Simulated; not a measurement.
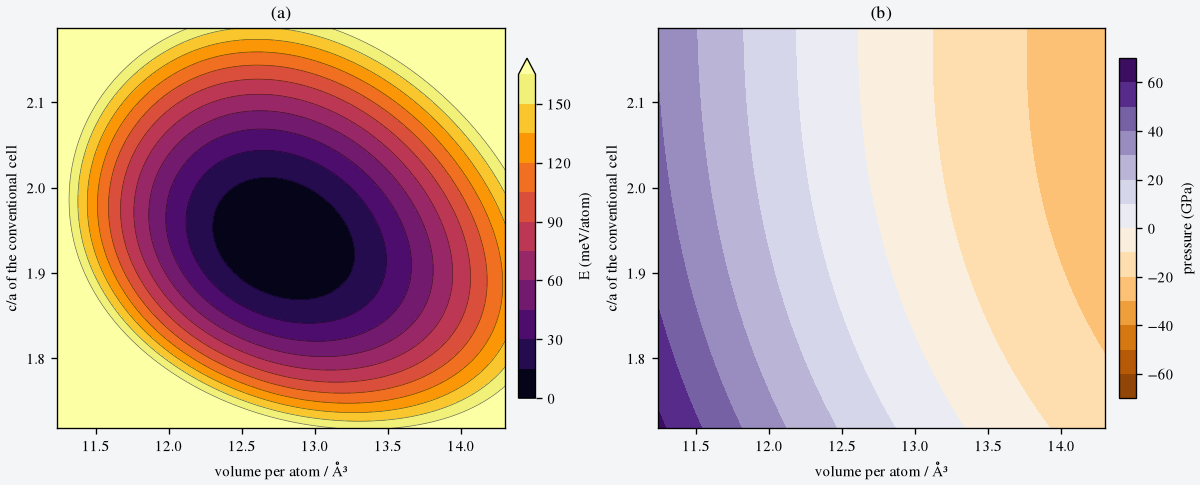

TaN (P6_3mc, No. 186; 4 atoms in the cell). The energy is mapped over volume and the cell's shape. The first coordinate is: volume per atom; the second: c/a of the conventional cell. Nothing is relaxed (fractional coordinates fixed). Grid: 7 × 7 points. Points are written as (first, second). Energies: meV/atom, counted from the lowest grid point. Level of theory: DFT PBEsol, scalar-relativistic, plane waves, PAW. Settings: cutoff 520 eV, k-mesh 18×18×8 in the order of the run's cell vectors, gaussian smearing 0.15 eV, no spin polarisation.

Panel (a) is the energy and panel (b) the computed pressure on the same grid.

The picture shows filled contours, one colour for all values above the top of the scale. Between grid points the surface is interpolated.

> How does the pressure vary over the map, and what is it at the lowest grid point?

It runs from −26 GPa at (14.30 Å³, 2.101) to 62 GPa at (11.24 Å³, 1.718). At the lowest grid point, (12.77 Å³, 1.938), it is 0 GPa. The pressure is minus the slope of the energy with volume, so it vanishes at the true minimum, which need not be a grid point.

```tsv
c/a of the conventional cell ↓, volume per atom →	11.24	11.75	12.26	12.77	13.28	13.79	14.30
2.187	40	22	8	−3	−13	−20	−26
2.101	41	23	8	−3	−13	−20	−26
2.018	43	24	10	−2	−12	−20	−26
1.938	46	27	12	0	−10	−18	−24
1.862	50	31	16	3	−7	−16	−22
1.789	56	36	20	7	−4	−12	−19
1.718	62	42	26	12	1	−8	−15
```

PAW datasets: the set soft_1.

Cost: the run behind this (4 atoms in its input) took 18 min (wall time) on 2 threads of Arm Neoverse N1. Launch command: `dft run input.yaml --threads 2 --pin off --max-ram 4096MiB --backend cpu --events-out ev --progress --plain --runs-dir out`. The host was shared, so the time is rough. The program was a development build.
